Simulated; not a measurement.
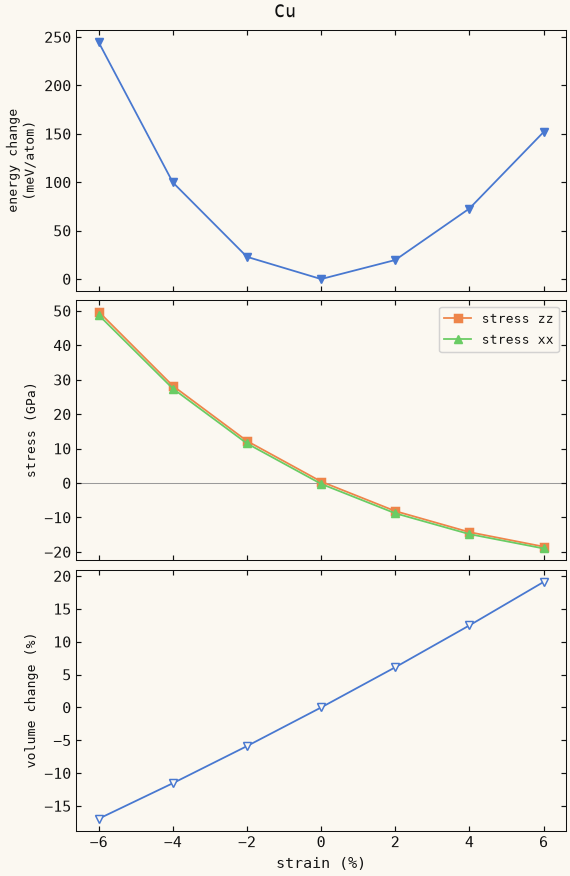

**Figure.** Energy change, stress zz, volume change and stress xx against strain for Cu, space group P6_3/mmc (No. 194).

The stress yy equals the stress xx.

The energy rises on both sides of the starting structure, which is therefore the lowest of these points. The energy change is 245 meV/atom at strain −6 % and 152 meV/atom at 6 %; the lowest computed point is at strain 0 % (0 meV/atom). The stress zz falls from 49.77 GPa at strain −6 % to −18.46 GPa at 6 %, and changes sign near 0 %. The volume change rises from −16.94 % at strain −6 % to 19.10 % at 6 %. The stress xx falls from 48.80 GPa at strain −6 % to −18.99 GPa at 6 %, and changes sign near 0 %.

How it was computed, with an electronic-structure code: energy, stress and cell of a relaxed crystal along a series of strains, atoms and what the cell freedom names relaxed within the symmetry; stress is positive in compression; plane waves with PAW datasets, Γ-centred k mesh; energies extrapolated to zero smearing. Level: PBEsol, no spin polarisation.

| setting | value |
| --- | --- |
| wave cutoff | 420 eV |
| k mesh | 24×24×12 |
| occupations | Gaussian |
| smearing width | 0.1 eV |
| strain kind | isotropic |
| cell freedom | cell held, all vectors scaled |

Cell as given: a = 2.521 Å, b = 2.521 Å, c = 4.117 Å, α = 90.00°, β = 90.00°, γ = 120.00°; 2 atoms.

Limits of the calculation: given cell holds a small stress on this mesh.

Time and hardware: 7 timed runs behind this (PBEsol single point; inputs of 2 atoms) took 3.5 to 4.4 s of wall time each (median 3.7 s), on one thread of AMD EPYC 9R45 (Zen 5). Launch command: `dft run input.yaml --threads 1 --pin off --max-ram 2560MiB --backend cpu --events-out ev --progress --plain --runs-dir out`. The hosts were shared, and the program was a development build.
